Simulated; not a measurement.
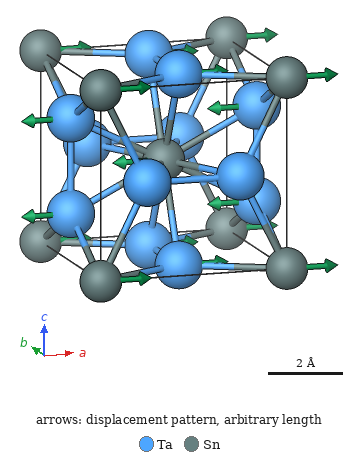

The lowest optical mode of solid Ta3Sn, space group Pm-3n (No. 223), at the zone centre. Displacements are drawn as green arrows; their common scale and sign are arbitrary. A ball-and-stick model of the cell of the calculation, seen slightly off an axis.

Computed with DFT PBE, scalar-relativistic, plane waves, PAW.

Input
```yaml
crystal:
  lattice:
    - [5.3214261807, 0.0, 0.0]
    - [0.0, 5.3214261807, 0.0]
    - [0.0, 0.0, 5.3214261807]
  atoms:
    - { symbol: Ta, position: [0.25, 0.0, 0.5] }
    - { symbol: Ta, position: [0.5, 0.75, 0.0] }
    - { symbol: Ta, position: [0.75, 0.0, 0.5] }
    - { symbol: Ta, position: [0.5, 0.25, 0.0] }
    - { symbol: Ta, position: [0.0, 0.5, 0.75] }
    - { symbol: Ta, position: [0.0, 0.5, 0.25] }
    - { symbol: Sn, position: [0.0, 0.0, 0.0] }
    - { symbol: Sn, position: [0.5, 0.5, 0.5] }
basis:
  ecutwfc: 420
kpoints:
  mp_grid: { grid: [8, 8, 8] }
hamiltonian:
  xc: pbe
scf:
  occupations: { method: fermi_dirac, width: 0.15 }
output:
  eigenvalues: true
phonons:
  method: dfpt
  eigenvectors: true
```

Run as
```bash
dft run input.yaml --threads 1 --pin off --max-ram 2560MiB --backend cpu --events-out ev --progress --plain --runs-dir out
```

The frequencies depend somewhat on the k-mesh and the smearing.

**Is this crystal at a minimum with respect to the drawn distortion?**

Yes: this softest mode has a real frequency, and so have all others here. That speaks for this wave vector alone: the rest of the zone isn't judged here. This is the T₂u mode (triply degenerate; one member of the set is drawn) at 73 cm⁻¹, the lowest optical level, silent by symmetry (neither infrared- nor Raman-active). All motion is along a; atoms of one kind move against one another, with no net shift of any sublattice; the kinetic energy is shared as Ta 71 %, Sn 29 %.

The PBE phonon run behind this took 7.8 min of wall time on one thread of AMD EPYC 9R45 (Zen 5), with a peak memory of 1.6 GiB. The host was shared, so the time is rough. The program was a development build.
